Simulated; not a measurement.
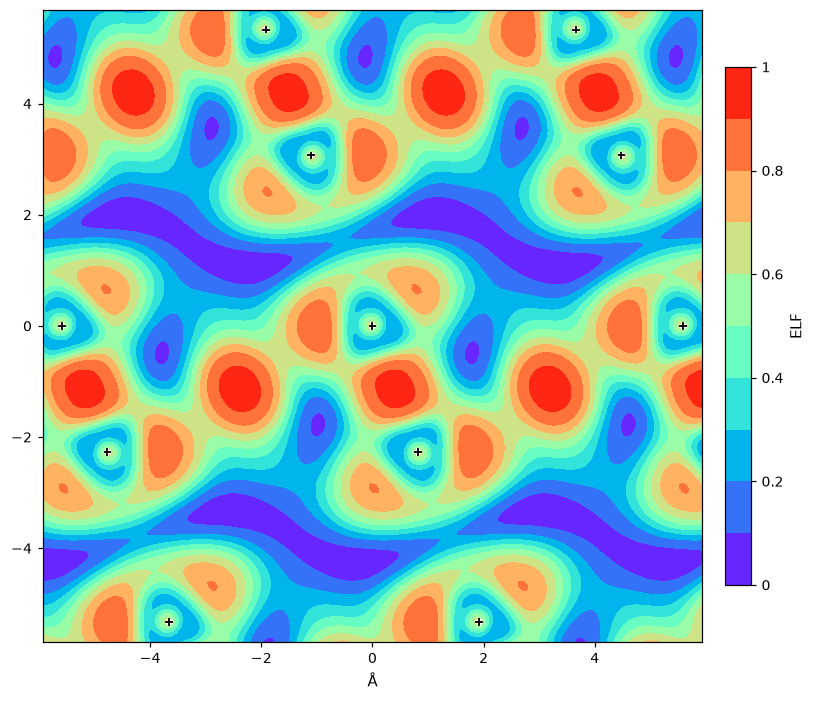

The electron localisation function on a plane through atoms (crosses mark nuclei in the plane).

Theory: DFT r2SCAN, scalar-relativistic, plane waves, PAW.

Candidates:
A. Si, a = 5.58 Å, b = 5.58 Å, c = 5.67 Å, α = 109.78°, β = 109.78°, γ = 102.78°. Space group P-1; a structure from a database of computed crystals, not necessarily the ambient phase; changed on purpose from its base cell (strain -0.0750 x Voigt [1, -1, 0, 0, 0, 0], atoms carried along); not relaxed (largest force 1.4 eV/Å); computed pressure about 2 GPa in this cell.
B. Ta16C8Cl (slab), a = 6.22 Å, b = 6.22 Å, c = 26.45 Å, α = 90.00°, β = 90.00°, γ = 120.00°. Relaxed with some atoms or directions held in place (force components of up to 0.8 eV/Å remain); computed without spin polarisation.
C. Ta2C, a = 3.11 Å, b = 3.11 Å, c = 4.94 Å, α = 90.00°, β = 90.00°, γ = 120.00°. Space group P-3m1.

Which candidate gave the map?

Candidate A: Si on the (010) plane of the conventional cell, which holds Si. Si–Si (2.41 Å): the ELF peaks at about 0.95 between the atoms.

Time and hardware: 3 timed runs behind this (inputs of 3 to 25 atoms) took 90 s to 9.9 min of wall time each, on 1 to 4 threads of various AMD EPYC, Arm Neoverse and Intel Xeon processors. The hosts were shared, so the times are rough. The program was a development build.
